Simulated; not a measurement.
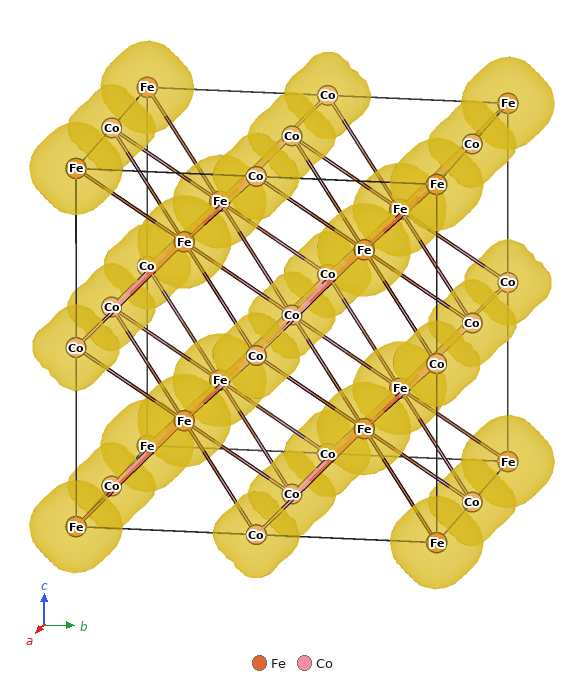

The picture shows: Fe9Co7. Isosurface of the magnetisation density (up minus down) at +0.5 e/Å³ (yellow), seen slightly off an axis. Sticks mark near contacts.

Space group Pm-3m; a cell that goes back to a database of computed crystals (as listed there, or changed since), not necessarily the ambient phase; spin-polarised.

The calculation used DFT r2SCAN, scalar-relativistic, plane waves, PAW.

> Where is the spin, and how is it ordered?

The largest spin moments sit on Fe: +3.0 μB (×8) and +2.6 μB; Co: +1.9 μB (×7) in one cell of 16 atoms: parallel main moments (a ferromagnetic arrangement) in this solution. The cell of the calculation (16 atoms) carries 38.5 μB of net spin moment.

Run time: the run behind this (2 SCF iterations) took 3.8 min of wall time on 4 threads of Intel Xeon at 2.5 GHz (Skylake/Cascade Lake). Shared host; development build.
